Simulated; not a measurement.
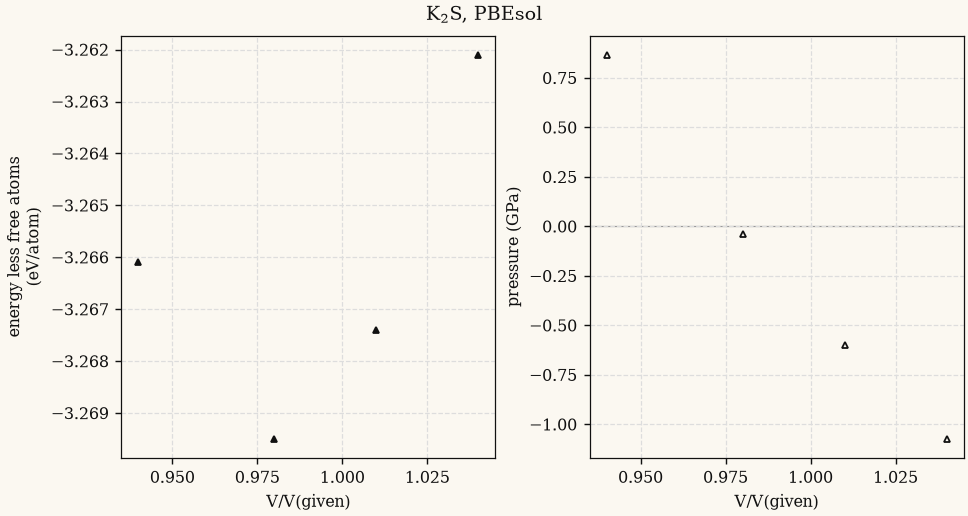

The figure shows the energy less free atoms and pressure against V/V(given) for K₂S, space group Fm-3m (No. 225).

Cell as given: a = 5.226 Å, b = 5.226 Å, c = 5.226 Å, α = 60.00°, β = 60.00°, γ = 60.00°; 3 atoms.

Calculation: periodic Kohn-Sham DFT of a crystal at fixed atoms, scaled to the stated factor times the given cell; pressure positive in compression, energy less spherical unpolarised free atoms. Level: PBEsol.

method all-electron LAPW; relativity scalar; k mesh 7×7×7; occupations Fermi–Dirac; smearing width 0.01 eV; basis error target 0.5 (meV/atom); nucleus Gaussian.

V(given) is 33.65 Å³/atom.

Give the values behind the plot as a table.

| V/V(given) | energy less free atoms (eV/atom) | pressure (GPa) |
| --- | --- | --- |
| 0.94 | −3.2661 | 0.867 |
| 0.98 | −3.2695 | −0.040 |
| 1.01 | −3.2674 | −0.600 |
| 1.04 | −3.2621 | −1.074 |

Run times: 4 timed runs behind this (inputs of 3 atoms) took 8.8 to 8.9 s of wall time each, on one thread of Arm Neoverse V1. The hosts were shared with other jobs. The program was a development build.
